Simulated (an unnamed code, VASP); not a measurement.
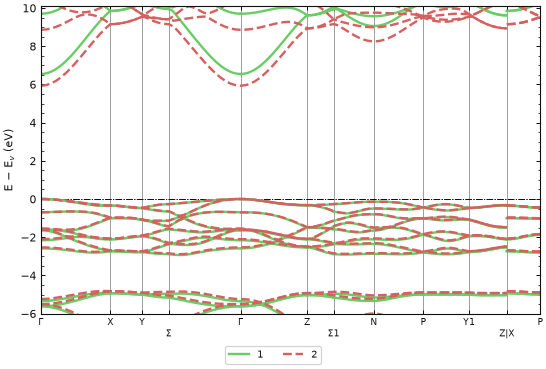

Band structures of SiO2, space group I-42d, 6 atoms in the primitive cell (a = 4.955 Å, c = 7.311 Å (tetragonal axes)), by two methods on the same cell. Each is counted from its own valence-band top.

**Which curve is which? The methods: PBE (unnamed code), r2SCAN (VASP).**

1 is r2SCAN (VASP); 2 is PBE (unnamed code). r2SCAN (VASP) gives a gap of 6.54 eV along the path and PBE (unnamed code) gives a gap of 5.93 eV along the path.

Settings. r2SCAN (VASP): VASP PAW PBE potentials, release 64 (Si, O), no spin polarisation, no spin-orbit coupling, 8×8×8 k mesh, 520 eV cutoff, Gaussian smearing of 0.02 eV (VASP 6.6.1). PBE (unnamed code): unnamed-code PAW earlier set, no spin polarisation, no spin-orbit coupling, 8×8×8 k mesh, 900 eV cutoff, Fermi-Dirac smearing of 0.05 eV (unnamed code).

In reduced coordinates of the cell that was run, X is (0, 0, 0.5), Y is (−0.23, 0.23, 0.5), Σ is (−0.365, 0.365, 0.365), Z is (0.5, 0.5, −0.5), Σ1 is (0.365, 0.635, −0.365), N is (0, 0.5, 0), P is (0.25, 0.25, 0.25) and Y1 is (0.5, 0.5, −0.23). The two runs differ in program as well. The cell is at 0 GPa in r2SCAN (VASP) and 4 GPa in PBE (unnamed code). LDA, GGA and most meta-GGA functionals understate gaps. The usual form of SiO2 is α-quartz. r2SCAN (VASP): the PAW data sets were made with another functional.

Time and hardware:

- unnamed code: 57 s of wall time on 2 threads of an Arm Neoverse V2, started by `dft run input.yaml --threads 2 --pin off --max-ram 5632MiB --backend cpu --events-out ev --progress --plain --runs-dir out`.

Each run was timed once on a shared host, so it is rough. A run may also have computed things that aren't shown. The unnamed code was a development build.
